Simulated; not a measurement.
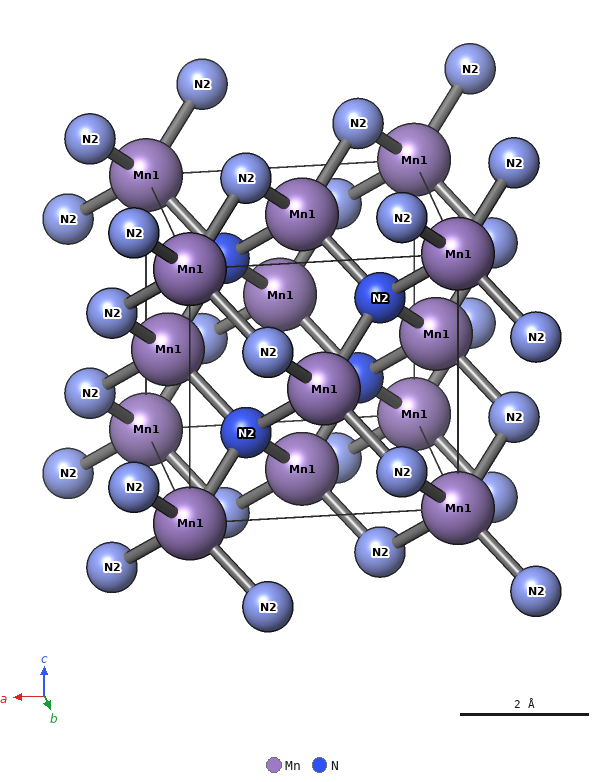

The starting structure (ball-and-stick view of the cell 4 times as large as that of the calculation, set on its symmetry axes, seen at an oblique angle; neighbours outside the cell are drawn fainter; atoms are numbered from 1 in the order of the input). Near neighbours in the crystal (not all of them lie inside the picture): Mn has 4 N at 1.85 Å; N has 4 Mn at 1.85 Å.

# MnN: geometry relaxation (part 1 of 2)

- system: MnN (F-43m, 2 atoms in the cell)
- method: DFT PBE, scalar-relativistic, plane waves, PAW, spin-polarised

The structure derives from a Materials Project entry. It belongs to a series of runs on one base structure; here: the second end member. Figures and captions count atoms from 1; the log counts them from 0 in places.

### The program's output
```
Engine: dft, x86_64-unknown-linux-gnu
Pseudopotentials: kind: paw
Pseudopotential: Mn, paw, valence charge 15, recommended cutoff 420 eV (normal), Mn.paw
Pseudopotential: N, paw, valence charge 5, recommended cutoff 420 eV (normal), N.paw
Functional definition: PBE
  parameter kappa = 0.804
  parameter beta = 0.06672455060314922
  exchange = pbe_x(kappa = kappa, mu = beta*pi^2/3)
  correlation = pbe_c(beta = beta)
Crystal: 2 atoms, lattice volume = 19.396 Å³
Basis set: ecut = 420 eV, 339 PW (Γ), exchange–correlation on 48×48×48 points (8 copies of the dense FFT grid, shifted against one another)
Bands: 15, of which v1, the nominal top of the filled ones, is band 10 counted from 1 (9 counted from 0)
Symmetry: 24 space group operations
Space group: F-43m (ITA 216), of the structure as read, at distance tolerance 2.7e-5 Å
Magnetic group: BNS 216.74 (UNI 1576), of the structure as read, at distance tolerance 2.7e-5 Å
k-points: 145 of 4096 (time reversal used)
Non-local potential: Mn, projectors of the file, l = 0: 3, l = 1: 2, l = 2: 3, l = 3: 1
Non-local potential: N, projectors of the file, l = 0: 2, l = 1: 2, l = 2: 1
PAW form: soft (Blöchl's): semilocal exchange-correlation on the pseudo side does not see the compensation charge
PAW one-centre angular grid: Mn, 590 points (default); XC on 64 Gauss nodes
PAW one-centre angular grid: N, 110 points (default); XC on 64 Gauss nodes
Initial density: superposition of atomic densities (chi_scale 0.1, normalization cell, long waves kept (reshape's long-wave potential 0.00 eV rms))
Starting moments: Σ|m| = 1.16 μB on 1 of 2 sites
Initial wavefunctions: pseudopotential atomic-orbital guess
Functional: x = pbe(κ = 0.804, μ = 0.2195149727645171), c = pbe(β = 0.06672455060314922)
SCF iter   1: F=—  HF=-4282.991827 eV  |F-HF|=—  |Δ(HF+E_count)|=         —  Δρ=5.94e-2 (↑5.40e-2 ↓5.94e-2)  dr2=1.77e0  dr2_m=1.09e-1  M=1.252 μB ∫|m|=1.273 μB  β_m=0.30  ethr=3.10e-3  ⟨swp⟩=3.9  Hψ=18716  notcnv=0
Mixer restart at iter 1: flushing history
preconditioner: auto → none  [metal: Δε(μ)=0.006 eV  Ē_g=11.152 eV  σ=0.100 eV  W_gap=0.03  n_scr=8 (ndim 8)  ℏωp=29.2 eV  f_vac=0.000  D(μ)=1.81/eV (n_scr^D=14)  sad-step TF]
SCF iter   2: F=—  HF=-4282.345099 eV  |F-HF|=—  |Δ(HF+E_count)|=   6.47e-1  Δρ=3.48e-2 (↑3.48e-2 ↓2.44e-2)  dr2=3.37e-1  dr2_m=5.81e-2  M=1.237 μB ∫|m|=1.282 μB  β_m=0.38  ethr=3.10e-3  ⟨swp⟩=2.0  Hψ=7892  notcnv=0  defer=170
SCF iter   3: F=—  HF=-4282.882837 eV  |F-HF|=—  |Δ(HF+E_count)|=   5.38e-1  Δρ=1.85e-2 (↑1.85e-2 ↓1.19e-2)  dr2=6.65e-2  dr2_m=1.47e-2  M=1.222 μB ∫|m|=1.285 μB  β_m=0.52  ethr=1.68e-3  ⟨swp⟩=2.8  Hψ=7412  notcnv=0  defer=170
SCF iter   4: F=—  HF=-4283.312740 eV  |F-HF|=—  |Δ(HF+E_count)|=         —  Δρ=1.09e-2 (↑1.09e-2 ↓6.82e-3)  dr2=5.66e-2  dr2_m=1.16e-3  M=1.200 μB ∫|m|=1.286 μB  β_m=0.52  ethr=3.32e-4  ⟨swp⟩=2.1  Hψ=7638  notcnv=0  defer=175
Mixer restart at iter 4: flushing history
SCF iter   5: F=—  HF=-4283.413314 eV  |F-HF|=—  |Δ(HF+E_count)|=   1.01e-1  Δρ=7.31e-3 (↑7.31e-3 ↓5.76e-3)  dr2=2.17e-2  dr2_m=3.71e-4  M=1.191 μB ∫|m|=1.272 μB  β_m=0.44  ethr=2.83e-4  ⟨swp⟩=2.4  Hψ=8603  notcnv=0  defer=178
SCF iter   6: F=—  HF=-4283.402301 eV  |F-HF|=—  |Δ(HF+E_count)|=   1.10e-2  Δρ=4.92e-3 (↑3.27e-3 ↓4.92e-3)  dr2=1.14e-2  dr2_m=5.44e-4  M=1.170 μB ∫|m|=1.259 μB  β_m=0.48  ethr=1.08e-4  ⟨swp⟩=2.5  Hψ=8924  notcnv=0  defer=182
SCF iter   7: F=—  HF=-4283.420094 eV  |F-HF|=—  |Δ(HF+E_count)|=   1.78e-2  Δρ=4.69e-3 (↑1.89e-3 ↓4.69e-3)  dr2=6.67e-3  dr2_m=7.08e-4  M=1.151 μB ∫|m|=1.243 μB  β_m=0.56  ethr=5.70e-5  ⟨swp⟩=1.4  Hψ=4736  notcnv=0  defer=179
SCF iter   8: F=—  HF=-4283.426789 eV  |F-HF|=—  |Δ(HF+E_count)|=   6.69e-3  Δρ=1.93e-3 (↑1.93e-3 ↓1.40e-3)  dr2=4.72e-4  dr2_m=3.23e-4  M=1.132 μB ∫|m|=1.222 μB  β_m=0.63  ethr=3.33e-5  ⟨swp⟩=2.7  Hψ=7963  notcnv=0  defer=178
SCF iter   9: F=—  HF=-4283.427933 eV  |F-HF|=—  |Δ(HF+E_count)|=   1.14e-3  Δρ=4.08e-4 (↑4.08e-4 ↓3.40e-4)  dr2=6.70e-6  dr2_m=2.02e-5  M=1.114 μB ∫|m|=1.204 μB  β_m=0.77  ethr=2.36e-6  ⟨swp⟩=2.0  Hψ=6287  notcnv=0  defer=177
SCF iter  10: F=—  HF=-4283.427961 eV  |F-HF|=—  |Δ(HF+E_count)|=   2.76e-5  Δρ=5.96e-5 (↑5.96e-5 ↓2.98e-5)  dr2=6.14e-7  dr2_m=1.21e-7  M=1.109 μB ∫|m|=1.199 μB  β_m=0.87  ethr=3.35e-8  ⟨swp⟩=2.0  Hψ=6710  notcnv=0  defer=177
SCF iter  11: F=—  HF=-4283.427960 eV  |F-HF|=—  |Δ(HF+E_count)|=   2.24e-7  Δρ=9.47e-6 (↑9.17e-6 ↓9.47e-6)  dr2=4.91e-8  dr2_m=3.68e-9  M=1.108 μB ∫|m|=1.198 μB  β_m=0.94  ethr=3.07e-9  ⟨swp⟩=2.2  Hψ=6095  notcnv=0  defer=177
SCF iter  12: F=-4283.427960 eV  HF=-4283.427960 eV  |F-HF|=5.64e-9  |Δ(HF+E_count)|=   1.16e-8  Δρ=3.71e-6 (↑2.14e-6 ↓3.71e-6)  dr2=6.37e-9  dr2_m=1.20e-10  M=1.108 μB ∫|m|=1.199 μB  ethr=2.46e-10  ⟨swp⟩=7.7  Hψ=25271  notcnv=0
SCF 1 converged in 12 iterations: F = -4283.427960 eV  dr2 = 6.37e-9
  greatest PAW one-centre occupation: 1.000 electrons in one spin orbital (limit 2), on the Mn atom at site 0 (counted from 0), in its partial waves of l = 0
relax step   1: F+E_penalty+E_count = -4283.42796048 eV  Δ(F+E_penalty+E_count) = +0.000e0 eV  max|allowed force component| = 9.136e-17 eV/Å  Δτ_max = 0.0000 Å  P = +2.541 GPa  Ω = 19.396 Å³  (12 SCF iters, dr2 threshold 1.00e-7 eV, accepted)
Crystal: 2 atoms, lattice volume = 19.494 Å³
Initial density: handed on by an earlier stage of this run
Starting moments: Σ|m| = 1.16 μB on 1 of 2 sites; this step starts from the density that it was given
Initial wavefunctions: those handed on with the density
iter 1 solved again at ethr=5.35e-6 eV; its pass at ethr=3.10e-3 eV (dr2=1.07e-3 eV) is discarded
SCF iter   1: F=—  HF=-4283.428887 eV  |F-HF|=—  |Δ(HF+E_count)|=         —  Δρ=1.42e-3 (↑1.42e-3 ↓9.56e-4)  dr2=1.01e-3  dr2_m=1.38e-5  M=1.110 μB ∫|m|=1.202 μB  β_m=0.65  ethr=5.35e-6  ⟨swp⟩=1.1  Hψ=21562  notcnv=0
preconditioner: auto → none  [metal: Δε(μ)=0.001 eV  Ē_g=10.866 eV  σ=0.100 eV  W_gap=0.01  n_scr=0 (ndim 8)  ℏωp=29.1 eV  f_vac=0.000  D(μ)=2.26/eV (n_scr^D=26)]
SCF iter   2: F=—  HF=-4283.428687 eV  |F-HF|=—  |Δ(HF+E_count)|=   1.99e-4  Δρ=1.73e-3 (↑1.73e-3 ↓1.34e-3)  dr2=1.51e-3  dr2_m=9.70e-6  M=1.108 μB ∫|m|=1.200 μB  β_m=0.24  ethr=5.05e-6  ⟨swp⟩=2.1  Hψ=7590  notcnv=0
SCF iter   3: F=—  HF=-4283.428506 eV  |F-HF|=—  |Δ(HF+E_count)|=   1.81e-4  Δρ=4.42e-4 (↑3.50e-4 ↓4.42e-4)  dr2=9.42e-5  dr2_m=8.38e-7  M=1.110 μB ∫|m|=1.202 μB  β_m=0.57  ethr=5.05e-6  ⟨swp⟩=2.2  Hψ=5744  notcnv=0
SCF iter   4: F=—  HF=-4283.428688 eV  |F-HF|=—  |Δ(HF+E_count)|=   1.82e-4  Δρ=3.91e-4 (↑2.19e-4 ↓3.91e-4)  dr2=8.56e-6  dr2_m=1.59e-5  M=1.114 μB ∫|m|=1.206 μB  β_m=0.79  ethr=4.71e-7  ⟨swp⟩=2.9  Hψ=7320  notcnv=0
SCF iter   5: F=—  HF=-4283.428730 eV  |F-HF|=—  |Δ(HF+E_count)|=   4.12e-5  Δρ=4.04e-4 (↑2.16e-4 ↓4.04e-4)  dr2=1.93e-5  dr2_m=1.44e-5  M=1.115 μB ∫|m|=1.207 μB  β_m=0.59  ethr=4.28e-8  ⟨swp⟩=2.2  Hψ=5598  notcnv=0
SCF iter   6: F=—  HF=-4283.428753 eV  |F-HF|=—  |Δ(HF+E_count)|=   2.35e-5  Δρ=1.93e-4 (↑5.25e-5 ↓1.93e-4)  dr2=7.91e-6  dr2_m=1.51e-6  M=1.117 μB ∫|m|=1.209 μB  β_m=0.67  ethr=4.28e-8  ⟨swp⟩=2.0  Hψ=5844  notcnv=0
SCF iter   7: F=—  HF=-4283.428813 eV  |F-HF|=—  |Δ(HF+E_count)|=   5.99e-5  Δρ=1.30e-4 (↑5.90e-5 ↓1.30e-4)  dr2=5.49e-6  dr2_m=5.19e-7  M=1.121 μB ∫|m|=1.213 μB  β_m=0.84  ethr=3.95e-8  ⟨swp⟩=2.0  Hψ=6795  notcnv=0
SCF iter   8: F=—  HF=-4283.428834 eV  |F-HF|=—  |Δ(HF+E_count)|=   2.08e-5  Δρ=4.13e-5 (↑1.73e-5 ↓4.13e-5)  dr2=2.27e-7  dr2_m=1.26e-7  M=1.124 μB ∫|m|=1.217 μB  β_m=0.92  ethr=2.75e-8  ⟨swp⟩=2.0  Hψ=7066  notcnv=0
SCF iter   9: F=—  HF=-4283.428834 eV  |F-HF|=—  |Δ(HF+E_count)|=   7.32e-7  Δρ=1.39e-5 (↑2.94e-6 ↓1.39e-5)  dr2=4.21e-8  dr2_m=7.24e-9  M=1.126 μB ∫|m|=1.218 μB  β_m=0.96  ethr=1.14e-9  ⟨swp⟩=2.1  Hψ=7360  notcnv=0
SCF iter  10: F=-4283.428835 eV  HF=-4283.428835 eV  |F-HF|=2.86e-8  |Δ(HF+E_count)|=   5.67e-8  Δρ=9.26e-6 (↑5.10e-6 ↓9.26e-6)  dr2=3.29e-8  dr2_m=1.99e-9  M=1.125 μB ∫|m|=1.217 μB  ethr=2.10e-10  ⟨swp⟩=5.0  Hψ=23539  notcnv=0
SCF 2 converged in 10 iterations: F = -4283.428835 eV  dr2 = 3.29e-8
relax step   2: F+E_penalty+E_count = -4283.42883452 eV  Δ(F+E_penalty+E_count) = -8.740e-4 eV  max|allowed force component| = 1.480e-16 eV/Å  Δτ_max = 0.0000 Å  P = +1.269 GPa  Ω = 19.494 Å³  energy of the carried Pulay correction = -3.011e-4 eV  (10 SCF iters, dr2 threshold 2.00e-7 eV, accepted)
Crystal: 2 atoms, lattice volume = 19.594 Å³
Basis set: ecut = 420 eV, 387 PW (Γ), exchange–correlation on 48×48×48 points (8 copies of the dense FFT grid, shifted against one another)
iter 1 solved again at ethr=5.31e-6 eV; its pass at ethr=3.10e-3 eV (dr2=1.06e-3 eV) is discarded
SCF iter   1: F=—  HF=-4283.428986 eV  |F-HF|=—  |Δ(HF+E_count)|=         —  Δρ=1.41e-3 (↑1.41e-3 ↓9.42e-4)  dr2=9.95e-4  dr2_m=1.39e-5  M=1.127 μB ∫|m|=1.221 μB  β_m=0.65  ethr=5.31e-6  ⟨swp⟩=1.1  Hψ=21581  notcnv=0
preconditioner: auto → none  [metal: Δε(μ)=0.008 eV  Ē_g=10.827 eV  σ=0.100 eV  W_gap=0.04  n_scr=0 (ndim 8)  ℏωp=29.1 eV  f_vac=0.000  D(μ)=2.23/eV (n_scr^D=26)]
SCF iter   2: F=—  HF=-4283.428786 eV  |F-HF|=—  |Δ(HF+E_count)|=   2.00e-4  Δρ=1.71e-3 (↑1.71e-3 ↓1.33e-3)  dr2=1.49e-3  dr2_m=9.18e-6  M=1.125 μB ∫|m|=1.219 μB  β_m=0.24  ethr=4.98e-6  ⟨swp⟩=2.1  Hψ=7579  notcnv=0
SCF iter   3: F=—  HF=-4283.428610 eV  |F-HF|=—  |Δ(HF+E_count)|=   1.77e-4  Δρ=4.41e-4 (↑3.45e-4 ↓4.41e-4)  dr2=9.38e-5  dr2_m=8.68e-7  M=1.127 μB ∫|m|=1.221 μB  β_m=0.58  ethr=4.98e-6  ⟨swp⟩=2.2  Hψ=5745  notcnv=0
SCF iter   4: F=—  HF=-4283.428792 eV  |F-HF|=—  |Δ(HF+E_count)|=   1.83e-4  Δρ=3.60e-4 (↑1.89e-4 ↓3.60e-4)  dr2=8.39e-6  dr2_m=1.29e-5  M=1.130 μB ∫|m|=1.224 μB  β_m=0.79  ethr=4.69e-7  ⟨swp⟩=2.9  Hψ=7334  notcnv=0
SCF iter   5: F=—  HF=-4283.428860 eV  |F-HF|=—  |Δ(HF+E_count)|=   6.79e-5  Δρ=3.29e-4 (↑2.02e-4 ↓3.29e-4)  dr2=1.59e-5  dr2_m=9.86e-6  M=1.133 μB ∫|m|=1.227 μB  β_m=0.46  ethr=4.20e-8  ⟨swp⟩=2.3  Hψ=7006  notcnv=0
SCF iter   6: F=—  HF=-4283.428883 eV  |F-HF|=—  |Δ(HF+E_count)|=   2.32e-5  Δρ=4.89e-5 (↑4.55e-5 ↓4.89e-5)  dr2=8.31e-7  dr2_m=4.09e-8  M=1.135 μB ∫|m|=1.229 μB  β_m=0.64  ethr=4.20e-8  ⟨swp⟩=2.0  Hψ=5868  notcnv=0
SCF iter   7: F=—  HF=-4283.428919 eV  |F-HF|=—  |Δ(HF+E_count)|=   3.60e-5  Δρ=8.88e-5 (↑4.60e-5 ↓8.88e-5)  dr2=2.90e-6  dr2_m=1.94e-7  M=1.138 μB ∫|m|=1.232 μB  β_m=0.64  ethr=4.16e-9  ⟨swp⟩=2.1  Hψ=7201  notcnv=0
SCF iter   8: F=—  HF=-4283.428930 eV  |F-HF|=—  |Δ(HF+E_count)|=   1.04e-5  Δρ=1.23e-5 (↑1.02e-5 ↓1.23e-5)  dr2=5.45e-9  dr2_m=2.06e-8  M=1.140 μB ∫|m|=1.234 μB  β_m=0.82  ethr=4.16e-9  ⟨swp⟩=2.2  Hψ=7418  notcnv=0
SCF iter   9: F=-4283.428930 eV  HF=-4283.428930 eV  |F-HF|=9.01e-8  |Δ(HF+E_count)|=   2.37e-7  Δρ=1.59e-5 (↑7.75e-6 ↓1.59e-5)  dr2=1.01e-7  dr2_m=3.71e-9  M=1.140 μB ∫|m|=1.234 μB  ethr=2.72e-11  ⟨swp⟩=5.0  Hψ=24320  notcnv=0
SCF 3 converged in 9 iterations: F = -4283.428930 eV  dr2 = 1.01e-7
relax step   3: F+E_penalty+E_count = -4283.42892970 eV  Δ(F+E_penalty+E_count) = -9.518e-5 eV  max|allowed force component| = 1.723e-16 eV/Å  Δτ_max = 0.0000 Å  P = +0.012 GPa  Ω = 19.594 Å³  energy of the carried Pulay correction = -6.031e-4 eV  (9 SCF iters, dr2 threshold 2.00e-7 eV, accepted)
Initial wavefunctions: pseudopotential atomic-orbital guess (no wavefunctions were taken with the density)
iter 1 solved again at ethr=1.24e-8 eV; its pass at ethr=3.10e-3 eV (dr2=2.48e-6 eV) is discarded
SCF iter   1: F=—  HF=-4283.429564 eV  |F-HF|=—  |Δ(HF+E_count)|=         —  Δρ=3.02e-5 (↑3.02e-5 ↓3.00e-5)  dr2=1.16e-7  dr2_m=6.98e-9  M=1.140 μB ∫|m|=1.234 μB  β_m=0.65  ethr=1.24e-8  ⟨swp⟩=3.0  Hψ=32709  notcnv=0
preconditioner: auto → none  [metal: Δε(μ)=0.011 eV  Ē_g=10.832 eV  σ=0.100 eV  W_gap=0.06  n_scr=0 (ndim 8)  ℏωp=29.1 eV  f_vac=0.000  D(μ)=2.19/eV (n_scr^D=26)]
SCF iter   2: F=—  HF=-4283.429564 eV  |F-HF|=—  |Δ(HF+E_count)|=   3.44e-7  Δρ=1.56e-5 (↑1.56e-5 ↓1.35e-5)  dr2=9.48e-8  dr2_m=3.03e-9  M=1.140 μB ∫|m|=1.234 μB  β_m=0.43  ethr=5.80e-10  ⟨swp⟩=2.0  Hψ=6093  notcnv=0
SCF iter   3: F=—  HF=-4283.429564 eV  |F-HF|=—  |Δ(HF+E_count)|=   2.18e-8  Δρ=8.51e-6 (↑8.46e-6 ↓8.51e-6)  dr2=6.25e-9  dr2_m=6.85e-10  M=1.140 μB ∫|m|=1.234 μB  β_m=0.51  ethr=4.74e-10  ⟨swp⟩=2.2  Hψ=6043  notcnv=0
SCF iter   4: F=—  HF=-4283.429564 eV  |F-HF|=—  |Δ(HF+E_count)|=   4.62e-8  Δρ=3.22e-6 (↑2.00e-6 ↓3.22e-6)  dr2=1.99e-9  dr2_m=2.55e-10  M=1.140 μB ∫|m|=1.234 μB  β_m=0.53  ethr=3.12e-11  ⟨swp⟩=2.1  Hψ=5938  notcnv=0
SCF iter   5: F=—  HF=-4283.429564 eV  |F-HF|=—  |Δ(HF+E_count)|=   5.72e-9  Δρ=2.18e-6 (↑1.43e-6 ↓2.18e-6)  dr2=2.69e-10  dr2_m=5.29e-10  M=1.140 μB ∫|m|=1.234 μB  β_m=0.76  ethr=9.96e-12  ⟨swp⟩=2.5  Hψ=6745  notcnv=0
SCF iter   6: F=—  HF=-4283.429564 eV  |F-HF|=—  |Δ(HF+E_count)|=   3.46e-9  Δρ=1.26e-6 (↑1.26e-6 ↓6.94e-7)  dr2=1.19e-10  dr2_m=1.35e-10  M=1.140 μB ∫|m|=1.234 μB  β_m=0.88  ethr=1.35e-12  ⟨swp⟩=2.3  Hψ=7458  notcnv=0
SCF iter   7: F=—  HF=-4283.429564 eV  |F-HF|=—  |Δ(HF+E_count)|=  6.82e-11  Δρ=2.97e-7 (↑2.97e-7 ↓2.67e-7)  dr2=5.51e-11  dr2_m=5.90e-13  M=1.140 μB ∫|m|=1.234 μB  β_m=0.92  ethr=1.00e-12  ⟨swp⟩=1.6  Hψ=4851  notcnv=0
SCF iter   8: F=—  HF=-4283.429564 eV  |F-HF|=—  |Δ(HF+E_count)|=  5.28e-11  Δρ=8.07e-8 (↑4.20e-8 ↓8.07e-8)  dr2=2.49e-12  dr2_m=8.93e-14  M=1.140 μB ∫|m|=1.234 μB  β_m=0.96  ethr=1.00e-12  ⟨swp⟩=2.2  Hψ=5529  notcnv=0
SCF iter   9: F=-4283.429564 eV  HF=-4283.429564 eV  |F-HF|=0.00e0  |Δ(HF+E_count)|=    0.00e0  Δρ=9.76e-9 (↑5.29e-9 ↓9.76e-9)  dr2=2.91e-14  dr2_m=4.32e-15  M=1.140 μB ∫|m|=1.234 μB  ethr=1.00e-12  ⟨swp⟩=3.5  Hψ=15930  notcnv=0
SCF 4 converged in 9 iterations: F = -4283.429564 eV  dr2 = 2.91e-14
relax step   4: F+E_penalty+E_count = -4283.42956427 eV  Δ(F+E_penalty+E_count) = -6.346e-4 eV  max|allowed force component| = 1.874e-16 eV/Å  Δτ_max = 0.0000 Å  P = +0.064 GPa  Ω = 19.594 Å³  stress off target by 6.38e-2 GPa  SCF on the basis re-selected at this cell (its energy is not comparable with the rows above)  (9 SCF iters)
basis re-selected at this cell: Δ(F+E_penalty+E_count) = -6.346e-4 eV, ΔP = +0.051 GPa vs the last step (what re-selecting the basis moved, of the pressure what is left beyond the Pulay correction that the steps carried, after the strain that the cell walked since its last selection, with what the two solves' SCF thresholds leave and, on support functions, any second-order correction that the steps lacked; it is no measure of the basis error at this ecutwfc). This SCF's stress stands 6.38e-2 GPa from its target on what of the cell is left free (relax.cell.stress_tol is 5.00e-2 GPa) and its largest allowed force component is 1.87e-16 eV/Å (relax.f_tol is 5.00e-3 eV/Å): not within both, so this SCF does not close the relaxation
Crystal: 2 atoms, lattice volume = 19.599 Å³
iter 1 solved again at ethr=1.33e-8 eV; its pass at ethr=3.10e-3 eV (dr2=2.66e-6 eV) is discarded
```

Timing: a run of the PBE cell relaxation behind this (2 atoms in its input) took 21 s (wall time) on 4 threads of Intel Xeon 6975P-C (Granite Rapids), with a peak memory of 0.46 GiB. Command: `dft run input.yaml --threads 4 --pin off --max-ram 12288MiB --backend cpu --events-out ev --progress --plain --runs-dir out`. The host was shared, so the time is rough. The program was a development build.
